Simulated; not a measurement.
# Mending a geometry relaxation on YbSi$_{2}$

System: YbSi$_{2}$ (P6/mmm, 6 atoms in the cell).
Method of run 1: DFT, PBE, plane waves, PAW, no spin polarisation.

The structure derives from an entry of the Crystallography Open Database. Some settings of this run were made unusual or wrong on purpose. Text and figures count atoms from 1; the logs count them from 0 in places.

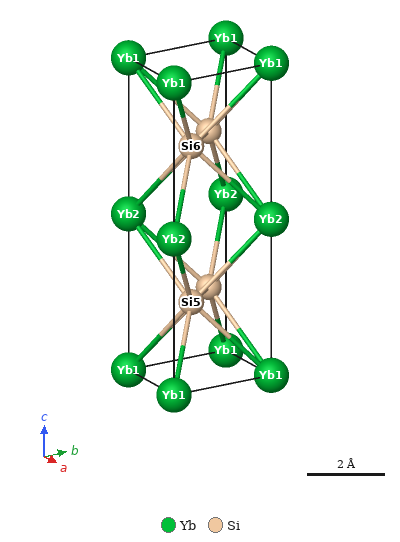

Fig. 1: The structure as given in the input (ball-and-stick view of the cell of the calculation, seen slightly off an axis; atoms are numbered from 1 in the order of the input). Near neighbours in the crystal (not all of them lie inside the picture): Yb has 12 Si at 3.02 Å; Si has 3 Si at 2.20 Å and 6 Yb at 3.02 Å.

## Input file, run 1
```yaml
crystal:
  lattice:
    - [3.80935436, 0.0, 0.0]
    - [-1.90467718, 3.29899583, 0.0]
    - [0.0, 0.0, 8.27936047]
  atoms:
    - { symbol: Yb, position: [0.0, 0.0, 0.0] }
    - { symbol: Yb, position: [0.0, 0.0, 0.5] }
    - { symbol: Si, position: [0.3333, 0.6667, 0.25] }
    - { symbol: Si, position: [0.3333, 0.6667, 0.75] }
    - { symbol: Si, position: [0.6666, 0.3333, 0.25] }
    - { symbol: Si, position: [0.6666, 0.3333, 0.75] }
  symmetry: { tolerance: 0.0003 }
kpoints:
  mp_grid: { grid: [6, 5, 3], shift: [0, 0, 0] }
magnetization:
  spin_polarized: false
scf:
  occupations: { method: fermi_dirac }
  max_iter: 80
hamiltonian:
  pseudopotentials: { kind: paw }
  xc: pbe
basis:
  ecutwfc: 420
output:
  forces: true
  stress: true
  eigenvalues: true
relax:
  max_steps: 40
  cell: {}
```

Launched with:
```bash
dft run input.yaml --threads 1 --pin off --max-ram 2560MiB --backend cpu --events-out ev --progress --plain --runs-dir out
```

Hardware: 1 thread of an x86-64 CPU, shared host.

## Output, shortened to warnings, some set-up lines, iterations and results (run 1)
```
Warning: the atoms were moved onto the symmetric positions of the space group found under crystal.symmetry.tolerance 3.0e-4 (fractional; no operation is sought that the atoms, as they stand in a round, miss by more than twice it, and no atom is moved by as much as it), and the run uses the moved positions. Before a round's move an operation carried an atom to 2.54e-4 Å from where it should land, …
Warning: crystal.symmetry: narrowed to the stabiliser of the k-point mesh — unitary ops 48 → 8; excluded 40 operations that carry a point of the 6×5×3 mesh (shift [0, 0, 0]) off the mesh (the run samples exactly the mesh kpoints.mp_grid names, as under crystal.symmetry.detect: false, and its converged state has the mesh's symmetry, not the crystal's; ε∞, the Born charges and the force constants …
Basis set: ecut = 420 eV, 2019 PW (Γ), exchange–correlation on 54×54×120 points (8 copies of the dense FFT grid, shifted against one another)
Symmetry: 8 space group operations
k-points: 32 of 90
Initial density: superposition of atomic densities (neutral atoms: chi_scale 0, normalization atom), corrected by the library's trained network
[...]
SCF iter   1: F=—  HF=-30135.474838 eV  |F-HF|=—  |Δ(HF+E_count)|=         —  Δρ=1.78e-3  dr2=3.08e-3  ethr=1.77e-3  ⟨swp⟩=7.9  Hψ=6341  notcnv=0
SCF iter   2: F=—  HF=-30135.472982 eV  |F-HF|=—  |Δ(HF+E_count)|=   1.86e-3  Δρ=1.56e-3  dr2=1.78e-3  ethr=4.81e-6  ⟨swp⟩=3.2  Hψ=2751  notcnv=0
SCF iter   3: F=—  HF=-30135.472794 eV  |F-HF|=—  |Δ(HF+E_count)|=   1.88e-4  Δρ=3.61e-4  dr2=1.65e-4  ethr=2.78e-6  ⟨swp⟩=2.3  Hψ=1881  notcnv=0
SCF iter   4: F=—  HF=-30135.472783 eV  |F-HF|=—  |Δ(HF+E_count)|=   1.13e-5  Δρ=1.20e-4  dr2=1.80e-5  ethr=2.58e-7  ⟨swp⟩=2.2  Hψ=1947  notcnv=0
SCF iter   5: F=—  HF=-30135.472817 eV  |F-HF|=—  |Δ(HF+E_count)|=   3.36e-5  Δρ=7.15e-5  dr2=6.06e-6  ethr=2.82e-8  ⟨swp⟩=2.0  Hψ=2274  notcnv=0
[... 72 lines ...]
SCF iter   4: F=—  HF=-30136.138495 eV  |F-HF|=—  |Δ(HF+E_count)|=  6.84e-10  Δρ=3.94e-7  dr2=2.46e-10  ethr=3.72e-12  ⟨swp⟩=2.2  Hψ=2031  notcnv=0
SCF iter   5: F=—  HF=-30136.138495 eV  |F-HF|=—  |Δ(HF+E_count)|=  7.28e-12  Δρ=3.11e-7  dr2=1.48e-10  ethr=1.00e-12  ⟨swp⟩=1.3  Hψ=1294  notcnv=0
SCF iter   6: F=-30136.138495 eV  HF=-30136.138495 eV  |F-HF|=2.91e-11  |Δ(HF+E_count)|=  1.46e-11  Δρ=9.52e-8  dr2=9.63e-12  ethr=1.00e-12  ⟨swp⟩=5.4  Hψ=6201  notcnv=0
SCF 9 converged in 6 iterations: F = -30136.138495 eV  dr2 = 9.63e-12
relax step   9: F+E_penalty+E_count = -30136.13849470 eV  Δ(F+E_penalty+E_count) = -1.460e-5 eV  max|allowed force component| = 9.726e-4 eV/Å  Δτ_max = 0.0000 Å  P = -0.002 …
basis re-selected at this cell: Δ(F+E_penalty+E_count) = -1.460e-5 eV, ΔP = +0.000 GPa vs the last step (what re-selecting the basis moved, of the pressure what is left beyond the Pulay correction that the steps carried, after the strain that the cell walked since its last selection, with what the …
SCF converged after 6 iterations
Free energy (F): -30136.138495 eV
Harris-Foulkes:  -30136.138495 eV  (|F-HF|=2.91e-11)
Internal energy: -30136.004987 eV  (E = F + TS)
E sigma→0 (E₀):  -30136.071741 eV
Entropy (-TS):   -0.133508 eV (-22.251 meV/atom)
Fermi energy:    12.276328 eV
--- Per-component energies (eV) ---
  E_band       = 173.594511
  E_kinetic    = 890.774785
  E_local      = -13060.190416  (includes V_loc(G=0)·N_el)
  E_nonlocal   = 1173.811576
  E_hartree    = 5763.587935
  E_xc         = -557.867870
  E_vxc        = -607.811388  (∫ρ·V_xc dr)
  E_paw        = -16742.668861  (= ΣΔE_a)
  E_vpaw       = 249.833672  (= ΣTr[D̂ρ^β])
  E_aug_tail   = 0.000030  (compensation charges beyond the density's cutoff)
  E_ewald      = -7603.452165
  E_smearing   = -0.133508  (= −TS)
  E_closure    = 0.000000  (closes the sum)
  Σ components = -30136.138495   (vs F -30136.138495, Δ=0.00e0)
--- Forces (eV/Å), atoms counted from 1 ---
  atom   1  Yb    -0.00000000    -0.00000000     0.00000000
  atom   2  Yb    -0.00000000    -0.00000000     0.00000000
  atom   3  Si     0.00097264    -0.00008768    -0.00000000
  atom   4  Si     0.00097264    -0.00008768    -0.00000000
  atom   5  Si    -0.00097264     0.00008768    -0.00000000
  atom   6  Si    -0.00097264     0.00008768    -0.00000000
  max |Σ_I F_I| component: 2.08e-17 eV/Å
--- Stress (GPa, compression-positive) ---
       -0.021990       0.004862       0.000000
        0.004862      -0.000139      -0.000000
        0.000000      -0.000000       0.014681
  P = ⅓ Tr σ = -0.0025 GPa (-0.025 kbar)
--- Relaxed structure (7 steps of the walk, 7 accepted, 2 SCFs on fresh bases) ---
  F+E_penalty+E_count = -30136.13849470 eV   max|allowed force component| = 9.726e-4 eV/Å   (the final SCF, on the basis selected at the relaxed cell)
  cell:  # Å, volume = 112.2385 Å³
    - [4.096385581100111, 0.06563376672523889, -5.147492264342944e-33]
    - [-1.9913522812199367, 3.444646070527341, 1.9658562594389895e-33]
[...]
```

**What went wrong, and how is the input to be mended?**

The input was spoiled on purpose: a mesh that breaks the symmetry (`kpoints.mp_grid.grid`). The mesh lacks the symmetry of the lattice, so spurious forces and shear stress can appear. The run converged all the same; its numbers are those of the faulty input and shouldn't be used. Warnings of the run: the structure was made exactly symmetric; the k-point mesh lowers the symmetry that the run can use.

A run of the same system that converges differs from this input as follows (lines with − go, lines with + come):
```diff
-  mp_grid: { grid: [6, 5, 3], shift: [0, 0, 0] }
+  mp_grid: { grid: [6, 6, 2], shift: [0, 0, 0] }
-  max_iter: 80
```

## Output, shortened to warnings, some set-up lines, iterations and results (run 2)
```
Warning: the atoms were moved onto the symmetric positions of the space group found under crystal.symmetry.tolerance 3.0e-4 (fractional; no operation is sought that the atoms, as they stand in a round, miss by more than twice it, and no atom is moved by as much as it), and the run uses the moved positions. Before a round's move an operation carried an atom to 2.54e-4 Å from where it should land, …
Basis set: ecut = 420 eV, 2019 PW (Γ), exchange–correlation on 54×54×120 points (8 copies of the dense FFT grid, shifted against one another)
Symmetry: 48 space group operations
k-points: 14 of 72
Initial density: superposition of atomic densities (neutral atoms: chi_scale 0, normalization atom), corrected by the library's trained network
[...]
SCF iter   1: F=—  HF=-30135.469087 eV  |F-HF|=—  |Δ(HF+E_count)|=         —  Δρ=1.76e-3  dr2=5.88e-3  ethr=1.77e-3  ⟨swp⟩=9.2  Hψ=2805  notcnv=0
SCF iter   2: F=—  HF=-30135.466783 eV  |F-HF|=—  |Δ(HF+E_count)|=   2.30e-3  Δρ=1.63e-3  dr2=2.74e-3  ethr=9.18e-6  ⟨swp⟩=2.6  Hψ=1071  notcnv=0
SCF iter   3: F=—  HF=-30135.466307 eV  |F-HF|=—  |Δ(HF+E_count)|=   4.75e-4  Δρ=3.86e-4  dr2=4.83e-4  ethr=4.27e-6  ⟨swp⟩=2.1  Hψ=811  notcnv=0
SCF iter   4: F=—  HF=-30135.466207 eV  |F-HF|=—  |Δ(HF+E_count)|=   1.01e-4  Δρ=2.45e-4  dr2=8.63e-5  ethr=7.55e-7  ⟨swp⟩=2.1  Hψ=798  notcnv=0
SCF iter   5: F=—  HF=-30135.466227 eV  |F-HF|=—  |Δ(HF+E_count)|=   1.98e-5  Δρ=1.51e-4  dr2=2.70e-5  ethr=1.35e-7  ⟨swp⟩=2.0  Hψ=822  notcnv=0
[... 45 lines ...]
SCF iter   5: F=—  HF=-30136.106361 eV  |F-HF|=—  |Δ(HF+E_count)|=   4.43e-9  Δρ=1.17e-6  dr2=5.87e-10  ethr=1.26e-11  ⟨swp⟩=2.0  Hψ=982  notcnv=0
SCF iter   6: F=—  HF=-30136.106361 eV  |F-HF|=—  |Δ(HF+E_count)|=  5.46e-11  Δρ=2.98e-7  dr2=8.17e-11  ethr=1.00e-12  ⟨swp⟩=2.0  Hψ=1001  notcnv=0
SCF iter   7: F=-30136.106361 eV  HF=-30136.106361 eV  |F-HF|=1.09e-11  |Δ(HF+E_count)|=  1.82e-11  Δρ=1.16e-7  dr2=1.59e-11  ethr=1.00e-12  ⟨swp⟩=5.8  Hψ=2487  notcnv=0
SCF 6 converged in 7 iterations: F = -30136.106361 eV  dr2 = 1.59e-11
relax step   6: F+E_penalty+E_count = -30136.10636062 eV  Δ(F+E_penalty+E_count) = -3.555e-3 eV  max|allowed force component| = 2.591e-16 eV/Å  Δτ_max = 0.0000 Å  P = +0.034 …
basis re-selected at this cell: Δ(F+E_penalty+E_count) = -3.555e-3 eV, ΔP = +0.036 GPa vs the last step (what re-selecting the basis moved, of the pressure what is left beyond the Pulay correction that the steps carried, after the strain that the cell walked since its last selection, with what the …
SCF converged after 7 iterations
Free energy (F): -30136.106361 eV
Harris-Foulkes:  -30136.106361 eV  (|F-HF|=1.09e-11)
Internal energy: -30135.973508 eV  (E = F + TS)
E sigma→0 (E₀):  -30136.039934 eV
Entropy (-TS):   -0.132853 eV (-22.142 meV/atom)
Fermi energy:    12.338035 eV
--- Per-component energies (eV) ---
  E_band       = 177.487845
  E_kinetic    = 891.547625
  E_local      = -13037.723793  (includes V_loc(G=0)·N_el)
  E_nonlocal   = 1173.160083
  E_hartree    = 5754.169395
  E_xc         = -558.106061
  E_vxc        = -608.148928  (∫ρ·V_xc dr)
  E_paw        = -16742.411139  (= ΣΔE_a)
  E_vpaw       = 250.314344  (= ΣTr[D̂ρ^β])
  E_aug_tail   = 0.000029  (compensation charges beyond the density's cutoff)
  E_ewald      = -7616.609647
  E_smearing   = -0.132853  (= −TS)
  E_closure    = 0.000000  (closes the sum)
  Σ components = -30136.106361   (vs F -30136.106361, Δ=0.00e0)
--- Forces (eV/Å), atoms counted from 1 ---
  atom   1  Yb     0.00000000     0.00000000    -0.00000000
  atom   2  Yb    -0.00000000     0.00000000    -0.00000000
  atom   3  Si     0.00000000     0.00000000     0.00000000
  atom   4  Si     0.00000000     0.00000000     0.00000000
  atom   5  Si    -0.00000000    -0.00000000    -0.00000000
  atom   6  Si    -0.00000000    -0.00000000    -0.00000000
  max |Σ_I F_I| component: 5.55e-17 eV/Å
--- Stress (GPa, compression-positive) ---
        0.048262       0.000000       0.000000
       -0.000000       0.048262       0.000000
        0.000000       0.000000       0.005822
  P = ⅓ Tr σ = 0.0341 GPa (0.341 kbar)
--- Relaxed structure (5 steps of the walk, 5 accepted, 1 SCFs on fresh bases) ---
  F+E_penalty+E_count = -30136.10636062 eV   max|allowed force component| = 2.591e-16 eV/Å   (the final SCF, on the basis selected at the relaxed cell)
  cell:  # Å, volume = 111.7238 Å³
[...]
```

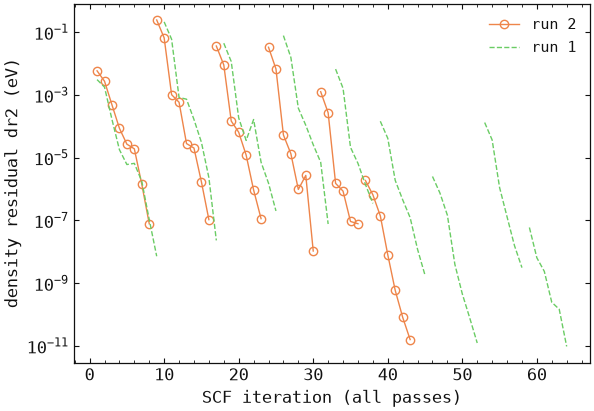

Fig. 2: Convergence of the two runs: density residual dr2 against the SCF iteration. A break in a curve parts two SCF passes. Run 2 takes 43 iterations in all, and run 1 takes 64.

## The two runs side by side

| quantity | run 1 | run 2 |
| --- | --- | --- |
| outcome | converged | converged |
| free energy per atom (eV) | −5022.6897 | −5022.6844 |
| energy per atom, smearing taken to zero (eV) | −5022.6786 | −5022.6733 |
| pressure (GPa) | 0.00 | 0.03 |
| volume per atom (Å³) | 18.71 | 18.62 |
| largest force (eV/Å) | 0.001 | 0.000 |
| SCF iterations | 64 | 43 |
| irreducible k-points | 32 | 14 |
| wall time (shared host) | 48 s | 18 s |

The free energy of run 2 is 5.4 meV per atom higher, which comes mainly from the change of mesh; a solver setting shouldn't move a converged energy. The volume per atom goes from 18.71 to 18.62 Å³. The SCF takes 43 iterations over all geometry steps against 64. The irreducible k-points go from 32 to 14.

Notes on run 2: Warnings of the run: the structure was made exactly symmetric.
